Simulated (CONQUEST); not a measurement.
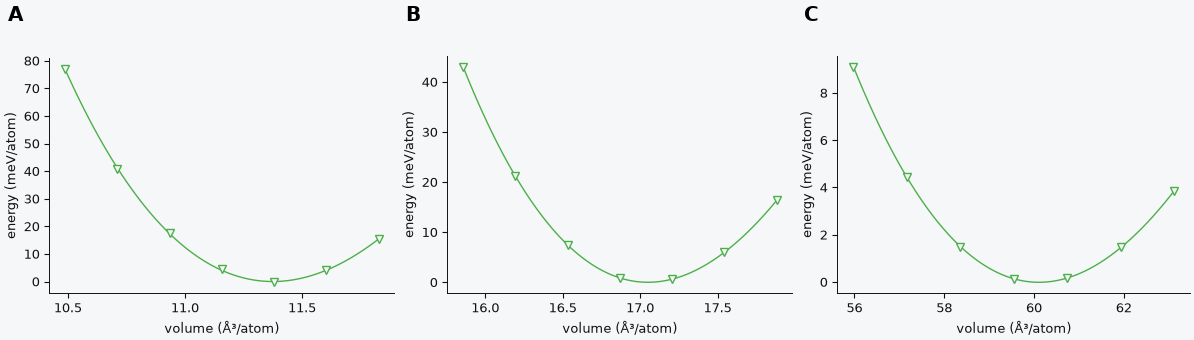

Each panel shows the energy against volume for one of these solids: CsI, Fm-3m (No. 225); NbC, Fm-3m (No. 225); TiAu, Pmma (No. 51).

How it was computed, with CONQUEST 1.3: DFT in numerical atomic orbitals with pseudopotentials, no spin polarisation; energies at scaled volumes of the given cell, shape and fractions fixed, counted from the fit's minimum, third-order Birch-Murnaghan fit. Level: PBE.

### Which panel belongs to which solid?

A is NbC (energy from −0.29 meV/atom to 77.07 meV/atom, V0 11.38 Å³/atom, B0 299 GPa); B is TiAu (energy from 0.65 meV/atom to 43.01 meV/atom, V0 17.05 Å³/atom, B0 142 GPa); C is CsI (energy from 0.14 meV/atom to 9.08 meV/atom, V0 60.11 Å³/atom, B0 9 GPa).

For TiAu, limits of the calculation: spin-orbit coupling left out, heavy elements; the atomic fractions, and in a volume scan the shape, are frozen while scaling, which makes layered, chain and framework solids too stiff.

Timing: 3 timed runs behind this (PBE equation of state) needed 8.6 to 17 min of wall time each, on one thread of Intel Xeon 6975P-C (Granite Rapids) or Intel Xeon Platinum 8488C (Sapphire Rapids). The hosts were shared with other jobs.
